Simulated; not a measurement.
System: wurtzite MgTe, space group P6_3mc (No. 186), 4 atoms in the cell. The cell is scaled at fixed shape and fractional positions. At 33.66 Å³/atom, a = 4.570 Å, c = 7.444 Å (hexagonal axes). Computed with an electronic-structure code: PBEsol, all-electron LAPW, no spin polarisation, no spin-orbit coupling, 10×10×6 k mesh, Fermi-Dirac smearing of 0.05 eV.

At 0.8 GPa the lowest conduction level lies 2.46 eV (Γ) above the valence top at Γ.

Question: How does this level move from −1.5 GPa to 2.1 GPa?

Answer: Γ rises by 0.44 eV. A straight line through the points has a slope of +120 at Γ (meV per GPa).

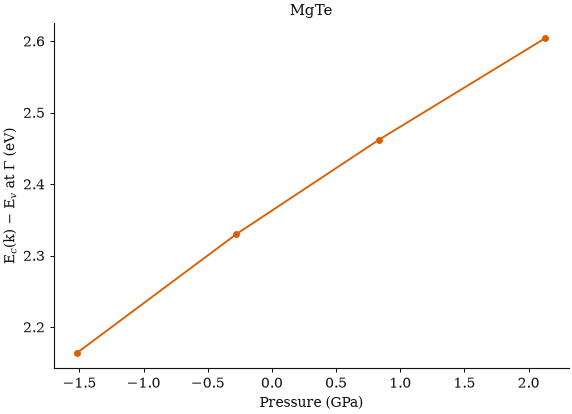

Lowest conduction level at Γ, counted from the valence-band top at Γ.

| pressure | Γ (eV) | volume (Å³/atom) |
| --- | --- | --- |
| −1.5 GPa | 2.16 | 34.98 |
| −0.3 GPa | 2.33 | 33.66 |
| 0.8 GPa | 2.46 | 32.67 |
| 2.1 GPa | 2.60 | 31.68 |

Spin-orbit coupling is left out, which matters for Te. LDA, GGA and most meta-GGA functionals understate gaps.

Cost: 4 timed runs behind this (inputs of 4 atoms) needed 2.7 min of wall time each, on one thread of Arm Neoverse N1. Launch command: `dft run input.yaml --threads 1 --pin off --max-ram 4096MiB --backend cpu --events-out ev --progress --plain --runs-dir out`. The hosts were shared, so the times are rough. The program was a development build.
